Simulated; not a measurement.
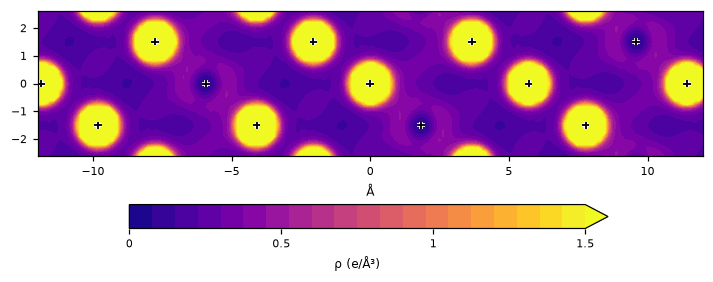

The valence pseudo-density on a plane through atoms (crosses mark nuclei in the plane).

Computed with Kohn-Sham DFT of a periodic cell, PBEsol, built-in PAW.

Candidates:
A. PbAu₂, a = 7.85 Å, b = 7.85 Å, c = 7.85 Å, α = 90.00°, β = 90.00°, γ = 90.00°. Space group Fd-3m; computed pressure about 5 GPa in this cell.
B. SiNi₃, a = 2.62 Å, b = 2.62 Å, c = 23.29 Å, α = 90.00°, β = 90.00°, γ = 120.00°. Space group R-3m; a structure from a database of computed crystals, not necessarily the ambient phase; computed pressure about −13 GPa in this cell; spin-polarised.

Question: Which system is this?

Answer: Candidate B: SiNi₃ on the (110) plane of the conventional cell, which holds Ni and Si. Si–Ni (2.37 Å): the density is about 0.44 e/Å³ at the midpoint.

Timing: of two timed runs behind this, the shorter needed 17 s of wall time and the longer 77 s, on 1 to 2 threads of Intel Xeon Platinum 8488C (Sapphire Rapids) or Intel Xeon at 2.3 GHz. Shared hosts; development build.
